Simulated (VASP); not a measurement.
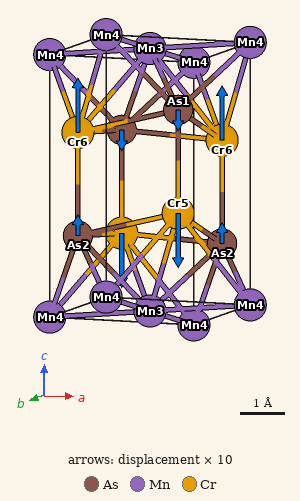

This is a relaxation of a crystal of MnCrAs (set up in P4/nmm). The starting structure is drawn; blue arrows show the displacements (the part carried along by the change of the cell is left out), magnified 10 times.

The picture is a ball-and-stick view of the cell of the calculation, seen from a free direction.

The run lets cell and atoms move.

The calculation used Kohn-Sham DFT of a periodic cell, BLYP with D4, VASP PAW PBE potentials, recommended in VASP 6.6.1.

The input:
```
PREC = Accurate
ENCUT = 600
EDIFF = 1E-6
ISMEAR = -1
SIGMA = 0.05
LREAL = False
LASPH = True
NELM = 100
ALGO = Normal
ISIF = 3
LWAVE = False
LCHARG = False
ISPIN = 2
MAGMOM = 0 0 4 4 3 3
LORBIT = 11
LMAXMIX = 4
GGA = B5
ALDAX = 1.0
AGGAX = 1.0
AGGAC = 1.0
ALDAC = 0.0
IVDW = 13
VDW_S6 = 1.0
VDW_S8 = 2.34076671
VDW_A1 = 0.44488865
VDW_A2 = 4.0933009
IBRION = 2
NSW = 40
EDIFFG = -0.01
```

Launched with:
```bash
cat potpaw_PBE.64/As/POTCAR potpaw_PBE.64/Mn_pv/POTCAR potpaw_PBE.64/Cr_pv/POTCAR > POTCAR
mpirun -np 1 vasp_std > vasp.out
```

Question: Which element moves most?

Answer: Chromium: up to 0.13 Å, against 0.05 Å for arsenic.

Question: What did the optimiser do to the structure, and how much energy did it gain?

Answer: The energy falls by 9.3 meV per atom in 28 geometry steps. The largest force component goes from 0.23 to 0.0089 eV/Å. Pressure: −2.21 GPa at the start and −0.02 GPa at the end. The largest moves relative to the cell, 0.13 Å, are those of Cr5 and Cr6. Cr5 goes along −c. By element the largest moves are Cr 0.13 Å, As 0.05 Å. Mn stays in place. The volume changes by −2.6 %, with a = b 3.578 → 3.591 Å (+0.4 %), c 6.126 → 5.926 Å (−3.3 %). Near-neighbour distances that change, for instance: Mn3–Cr5 2.721 → 2.581 Å, As1–Cr6 2.559 → 2.546 Å, Mn3–Mn4 2.530 → 2.539 Å. The space group stays P4/nmm (No. 129).

Cost: the BLYP+D4 cell relaxation behind this (6 atoms in its input) took 62 min of wall time on one MPI rank of Intel Xeon 6975P-C (Granite Rapids). The host was shared with other jobs.
